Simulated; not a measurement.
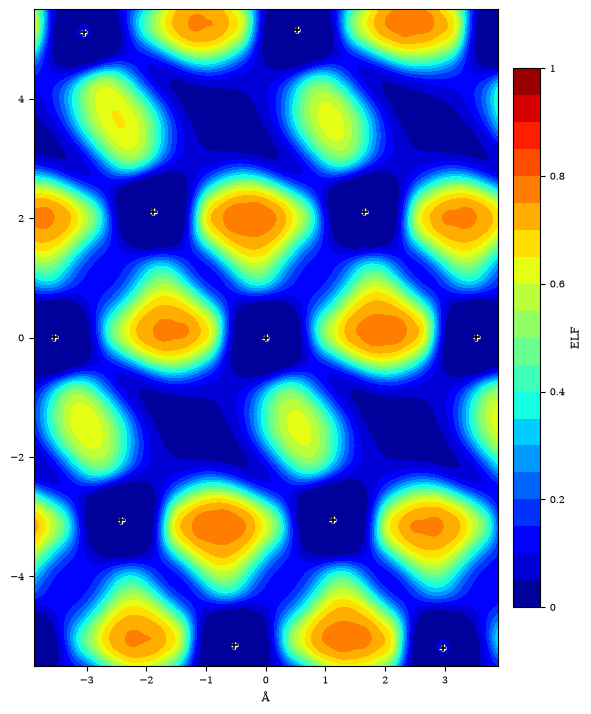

The ELF on a plane through atoms (crosses mark nuclei in the plane).

Computed with an electronic-structure code, DFT PBE, scalar-relativistic, plane waves, PAW.

Candidates:
A. Al16O23 (cell with a defect), a = 7.07 Å, b = 7.07 Å, c = 7.07 Å, α = 85.73°, β = 85.73°, γ = 85.73°. The program warned that a starting moment wasn't kept; spin-polarised, but the moments vanished.
B. Ga17N18 (cell charge −3, with a compensating background) (cell with a defect), a = 7.65 Å, b = 7.65 Å, c = 7.65 Å, α = 78.22°, β = 78.22°, γ = 78.22°. The program warned that a starting moment wasn't kept; spin-polarised, but the moments vanished.
C. ZrSiO4, a = 6.68 Å, b = 6.68 Å, c = 6.02 Å, α = 90.00°, β = 90.00°, γ = 90.00°. Space group I4₁/amd; a cell that goes back to a database of computed crystals (as listed there, or changed since), not necessarily the ambient phase.

Which candidate gave the map?

Answer. Candidate A: Al16O23 on the (101̄) plane of the calculation cell, which holds Al.

Wall time of the runs: PBE cell relaxation (12 atoms), 20 s; PBE relaxation (2 runs, 35 to 39 atoms), 54 s to 2.1 min each. They ran on 8 threads of Arm Neoverse V1. The times give a sense of scale, and aren't a controlled comparison. The hosts were shared with other jobs. The program was a development build.
